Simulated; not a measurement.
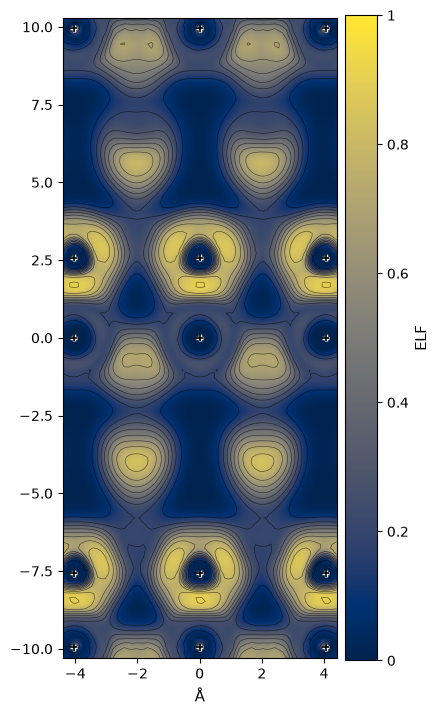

The electron localisation function on a plane through atoms (crosses mark nuclei in the plane).

Computed with DFT r2SCAN, scalar-relativistic, plane waves, PAW.

Candidates:
A. InGaP2, a = 4.05 Å, b = 4.05 Å, c = 19.90 Å, α = 90.00°, β = 90.00°, γ = 120.00°. Space group R3m; a structure from a database of computed crystals, not necessarily the ambient phase.
B. ZrO2, a = 11.42 Å, b = 4.01 Å, c = 4.01 Å, α = 90.00°, β = 110.57°, γ = 90.00°. Space group C2/m; a structure from a database of computed crystals, not necessarily the ambient phase; not relaxed (largest force 0.3 eV/Å).
C. ZnS, a = 3.81 Å, b = 3.81 Å, c = 5.47 Å, α = 90.00°, β = 90.00°, γ = 90.00°. Space group I-4m2; changed on purpose from its base cell (strain +0.000 along x and y, +0.015 along z, atoms carried along).

Question: Which candidate gave the map?

Answer: Candidate A: InGaP2 on the (100) plane of the conventional cell, which holds In, Ga and P. Ga–P (2.38 Å): the ELF peaks at about 0.90 between the atoms; a covalent bond. In–P (2.58 Å): the ELF peaks at about 0.90 in the valence shell of P, 0.9 Å from its nucleus, and is about 0.60 at the midpoint.

Run times: 3 timed runs behind this (r2SCAN single point; inputs of 2 to 6 atoms) needed 3.2 to 91 s of wall time each, on 1 to 2 threads of various AMD EPYC and Intel Xeon processors. The hosts were shared, so the times are rough. The program was a development build.
